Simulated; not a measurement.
**NiSi: 5 runs along one coordinate**

System: NiSi (P2₁2₁2₁, 8 atoms in the cell).
Method: DFT r2SCAN, scalar-relativistic, plane waves, PAW, no spin polarisation.

The 5 runs differ only in the geometry, by a shift of atoms along one path in a fixed cell. The shift s is measured from run 3: Ni8 moves along the Cartesian direction (−0.41, 0.41, 0.82), and Si1, Si2, Si3, Si4, Ni5, Ni6 and Ni7 with it in fixed proportion. The structure derives from an entry of the Crystallography Open Database.

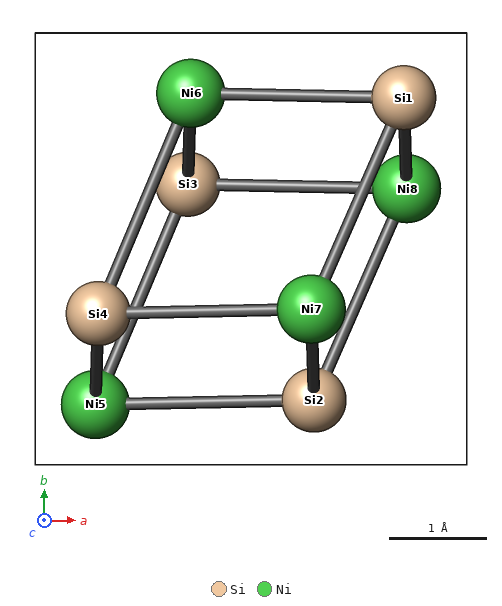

Figure 1. The structure of run 3 (ball-and-stick view of the cell of the calculation, along the c axis; atoms are numbered from 1 in the order of the input). An atom can appear more than once, as a periodic image.

**Input of run 3**
```yaml
crystal:
  lattice:
    - [4.4648149096, 0.0, 0.0]
    - [0.0, 4.4648149096, 0.0]
    - [0.0, 0.0, 4.4648149096]
  atoms:
    - { symbol: Si, position: [0.8538796704, 0.8502653674, 0.8366181266] }
    - { symbol: Si, position: [0.6461203296, 0.1497346326, 0.3366181266] }
    - { symbol: Si, position: [0.3538796704, 0.6497346326, 0.1633818734] }
    - { symbol: Si, position: [0.1461203296, 0.3502653674, 0.6633818734] }
    - { symbol: Ni, position: [0.1395815156, 0.1395815156, 0.167012549] }
    - { symbol: Ni, position: [0.3604184844, 0.8604184844, 0.667012549] }
    - { symbol: Ni, position: [0.6395815156, 0.3604184844, 0.832987451] }
    - { symbol: Ni, position: [0.8604184844, 0.6395815156, 0.332987451] }
basis:
  ecutwfc: 500
kpoints:
  mp_grid: { grid: [10, 10, 10] }
hamiltonian:
  xc: r2scan
scf:
  occupations: { method: gaussian, width: 0.15 }
output:
  forces: true
  stress: true
  eigenvalues: true
```

Command:
```bash
dft run input.yaml --threads 2 --pin off --max-ram 5120MiB --backend cpu --events-out ev --progress --plain --runs-dir out
```

Lattice vectors (Å) and fractional positions of run 3:
```
   4.464815    0.000000    0.000000
   0.000000    4.464815    0.000000
   0.000000    0.000000    4.464815
Si  0.853880  0.850265  0.836618
Si  0.646120  0.149735  0.336618
Si  0.353880  0.649735  0.163382
Si  0.146120  0.350265  0.663382
Ni  0.139582  0.139582  0.167013
Ni  0.360418  0.860418  0.667013
Ni  0.639582  0.360418  0.832987
Ni  0.860418  0.639582  0.332987
```

Run 2 differs from it as follows:
```diff
-    - { symbol: Si, position: [0.8538796704, 0.8502653674, 0.8366181266] }
-    - { symbol: Si, position: [0.6461203296, 0.1497346326, 0.3366181266] }
-    - { symbol: Si, position: [0.3538796704, 0.6497346326, 0.1633818734] }
-    - { symbol: Si, position: [0.1461203296, 0.3502653674, 0.6633818734] }
-    - { symbol: Ni, position: [0.1395815156, 0.1395815156, 0.167012549] }
-    - { symbol: Ni, position: [0.3604184844, 0.8604184844, 0.667012549] }
-    - { symbol: Ni, position: [0.6395815156, 0.3604184844, 0.832987451] }
-    - { symbol: Ni, position: [0.8604184844, 0.6395815156, 0.332987451] }
+    - { symbol: Si, position: [0.8573589782, 0.8519375237, 0.8314666625] }
+    - { symbol: Si, position: [0.6426410218, 0.1480624763, 0.3314666625] }
+    - { symbol: Si, position: [0.3573589782, 0.6480624763, 0.1685333375] }
+    - { symbol: Si, position: [0.1426410218, 0.3519375237, 0.6685333375] }
+    - { symbol: Ni, position: [0.1350096767, 0.1350096767, 0.1761562269] }
+    - { symbol: Ni, position: [0.3649903233, 0.8649903233, 0.6761562269] }
+    - { symbol: Ni, position: [0.6350096767, 0.3649903233, 0.8238437731] }
+    - { symbol: Ni, position: [0.8649903233, 0.6350096767, 0.3238437731] }
```

**Results, with one run withheld**

| run | shift s of Ni8 (Å) | free energy per atom, from the lowest run given (meV) | pressure (GPa) | force along the path (eV/Å) |
| --- | --- | --- | --- | --- |
| 1 | −0.1000 | 30.17 | 1.49 | 2.446 |
| 2 | −0.0500 | ? | ? | ? |
| 3 | 0.0000 | 6.34 | 0.40 | 1.343 |
| 4 | 0.1500 | 0.00 | 0.10 | −0.767 |
| 5 | 0.2500 | 19.59 | 1.21 | −2.382 |

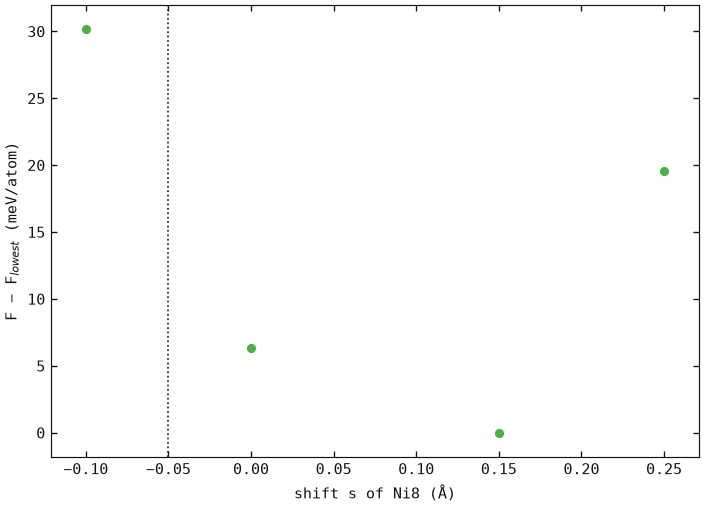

Figure 2. Free energy per atom of the runs given; the dotted line marks run 2.

Fit the runs given and predict run 2.

A quadratic polynomial in the coordinate, fitted to the 4 runs given, misses them by at most 0.76 meV per atom. With x = s − 0.0750, it reads F = −1.7148 − 32.097 x + 868.4 x² (meV per atom). At run 2 it gives 15.87 meV per atom, and the run itself gives 16.53. The slope of the fit gives a force −dF/ds of 1.994 eV/Å along the path (summed over the atoms that move), and the printed forces give 1.911 eV/Å. The fit has its minimum at s = 0.0935 Å. The fit misses that run by 0.66 meV per atom.

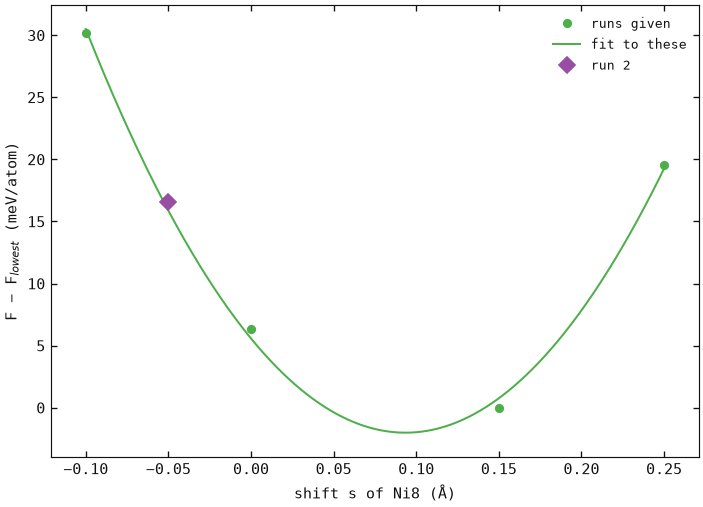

Figure 3. The fit and the withheld run.

**Output, shortened to warnings, some set-up lines, iterations and results (run 2)**
```
Basis set: ecut = 500 eV, 2301 PW (Γ), exchange–correlation on 144×144×144 points (64 copies of the dense FFT grid, shifted against one another)
Symmetry: 4 space group operations
k-points: 216 of 1000 (time reversal used)
Initial density: superposition of atomic densities (neutral atoms: chi_scale 0, normalization atom), corrected by the library's trained network
[...]
SCF iter   1: F=—  HF=-25939.987750 eV  |F-HF|=—  |Δ(HF+E_count)|=         —  Δρ=2.80e-2  dr2=5.72e-1  dr2_τ=2.44e-1  ethr=1.77e-3  ⟨swp⟩=7.2  Hψ=45454  notcnv=0
SCF iter   2: F=—  HF=-25940.271675 eV  |F-HF|=—  |Δ(HF+E_count)|=   2.84e-1  Δρ=1.91e-2  dr2=1.59e-1  dr2_τ=3.06e-3  ethr=6.50e-4  ⟨swp⟩=2.1  Hψ=20576  notcnv=0  defer=549
SCF iter   3: F=—  HF=-25940.237192 eV  |F-HF|=—  |Δ(HF+E_count)|=   3.45e-2  Δρ=8.21e-3  dr2=5.26e-2  dr2_τ=1.35e-4  ethr=1.81e-4  ⟨swp⟩=2.7  Hψ=21431  notcnv=0  defer=549
SCF iter   4: F=—  HF=-25940.229968 eV  |F-HF|=—  |Δ(HF+E_count)|=   7.22e-3  Δρ=2.23e-3  dr2=2.88e-3  dr2_τ=4.77e-5  ethr=5.98e-5  ⟨swp⟩=2.0  Hψ=15361  notcnv=0  defer=544
SCF iter   5: F=—  HF=-25940.229793 eV  |F-HF|=—  |Δ(HF+E_count)|=   1.76e-4  Δρ=9.01e-4  dr2=4.78e-4  dr2_τ=1.24e-5  ethr=3.28e-6  ⟨swp⟩=2.0  Hψ=17689  notcnv=0  defer=544
SCF iter   6: F=—  HF=-25940.229737 eV  |F-HF|=—  |Δ(HF+E_count)|=   5.58e-5  Δρ=6.22e-4  dr2=1.71e-4  dr2_τ=9.40e-7  ethr=5.43e-7  ⟨swp⟩=2.0  Hψ=17047  notcnv=0  defer=544
SCF iter   7: F=—  HF=-25940.229747 eV  |F-HF|=—  |Δ(HF+E_count)|=   1.03e-5  Δρ=1.97e-4  dr2=1.61e-5  dr2_τ=1.55e-7  ethr=1.95e-7  ⟨swp⟩=1.3  Hψ=13404  notcnv=0  defer=544
SCF iter   8: F=—  HF=-25940.229746 eV  |F-HF|=—  |Δ(HF+E_count)|=   1.14e-6  Δρ=4.64e-5  dr2=1.33e-6  dr2_τ=9.79e-9  ethr=1.83e-8  ⟨swp⟩=2.5  Hψ=18781  notcnv=0  defer=544
SCF iter   9: F=—  HF=-25940.229746 eV  |F-HF|=—  |Δ(HF+E_count)|=   3.47e-9  Δρ=2.02e-5  dr2=2.03e-7  dr2_τ=1.34e-9  ethr=1.51e-9  ⟨swp⟩=2.3  Hψ=17567  notcnv=0  defer=544
SCF iter  10: F=-25940.229746 eV  HF=-25940.229746 eV  |F-HF|=3.51e-9  |Δ(HF+E_count)|=   1.16e-8  Δρ=2.98e-6  dr2=5.93e-9  dr2_τ=2.41e-11  ethr=1.14e-10  ⟨swp⟩=10.4  …
SCF 1 converged in 10 iterations: F = -25940.229746 eV  dr2 = 5.93e-9
SCF converged after 10 iterations
Free energy (F): -25940.229746 eV
Harris-Foulkes:  -25940.229746 eV  (|F-HF|=3.51e-9)
Internal energy: -25940.204634 eV  (E = F + TS)
E sigma→0 (E₀):  -25940.217190 eV
Entropy (-TS):   -0.025112 eV (-3.139 meV/atom)
Fermi energy:    16.901847 eV
--- Per-component energies (eV) ---
  E_band       = -1248.902659
  E_kinetic    = 1319.210357
  E_local      = -17242.792630  (includes V_loc(G=0)·N_el)
  E_nonlocal   = 2663.337538
  E_hartree    = 7461.255144
  E_xc         = -531.726893
  E_vxc        = -685.353543  (∫ρ·V_xc dr)
  E_paw        = -8664.072924  (= ΣΔE_a)
  E_vpaw       = -2270.636020  (= ΣTr[D̂ρ^β])
  E_aug_tail   = 0.000944  (compensation charges beyond the density's cutoff)
  E_vtau       = 44.833289  (kinetic-family band-sum trace: ∫τ·v_τ [+ j·A + Jᵃ·Aᵃ] dr)
  E_ewald      = -10943.910164
  E_core_change = -1.506006  (= ΣΔE_core)
  E_smearing   = -0.025112  (= −TS)
  E_closure    = 0.000000  (closes the sum)
  Σ components = -25940.229746   (vs F -25940.229746, Δ=0.00e0)
--- Forces (eV/Å), atoms counted from 1 ---
  atom   1  Si    -0.02179253    -0.00740700     0.10727833
  atom   2  Si     0.02179253     0.00740700     0.10727833
  atom   3  Si    -0.02179253     0.00740700    -0.10727833
  atom   4  Si     0.02179253    -0.00740700    -0.10727833
  atom   5  Ni     0.32263481     0.00510973    -0.35119288
  atom   6  Ni    -0.32263481    -0.00510973    -0.35119288
  atom   7  Ni     0.32263481    -0.00510973     0.35119288
  atom   8  Ni    -0.32263481     0.00510973     0.35119288
  max |Σ_I F_I| component: 5.55e-17 eV/Å
--- Stress (GPa, compression-positive) ---
        4.990606       0.000000       0.000000
        0.000000      -4.183813       0.000000
        0.000000       0.000000       1.811988
  P = ⅓ Tr σ = 0.8729 GPa (8.729 kbar)
```

Notes: The run has no spin polarisation, so a magnetic state may lie lower.

Timing: 5 timed runs behind this (r2SCAN single point; inputs of 8 atoms) took 50 to 54 s of wall time each (median 52 s), on 2 threads of AMD EPYC 9R45 (Zen 5). The hosts were shared, and the program was a development build.
